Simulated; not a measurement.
System: Ti₃Al, space group Fm-3m, 4 atoms in the cell.

```xyz
4
Lattice="0.0000 3.2306 3.2306 3.2306 0.0000 3.2306 3.2306 3.2306 0.0000" Properties=species:S:1:pos:R:3 pbc="T T T"
Ti    4.8459    4.8459    4.8459
Ti    1.6153    1.6153    1.6153
Ti    0.0000    0.0000    0.0000
Al    3.2306    3.2306    3.2306
```

Method: DFT PBE, scalar-relativistic, plane waves, PAW, spin-polarised, 12×12×12 k mesh, 420 eV cutoff.

Predict the main features of the band structure. The path is Γ–X–U|K–Γ–L–W–X.

A metal: bands cross the Fermi level along this path. Bands cross the Fermi level on every line of the path. At L the nearest levels lie 0.20 eV below and 0.06 eV above the Fermi level.

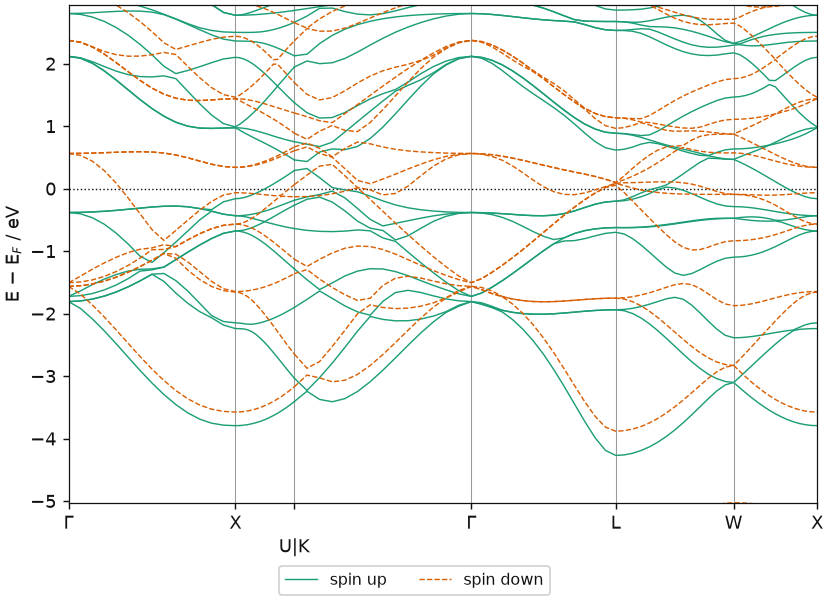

Band structure. Energies are counted from the Fermi level.

Cost: the run behind this (4 atoms in its input, 2 SCF iterations) took 56 s (wall time) on one thread of Arm Neoverse V2. The host was shared, so the time is rough. The program was a development build.
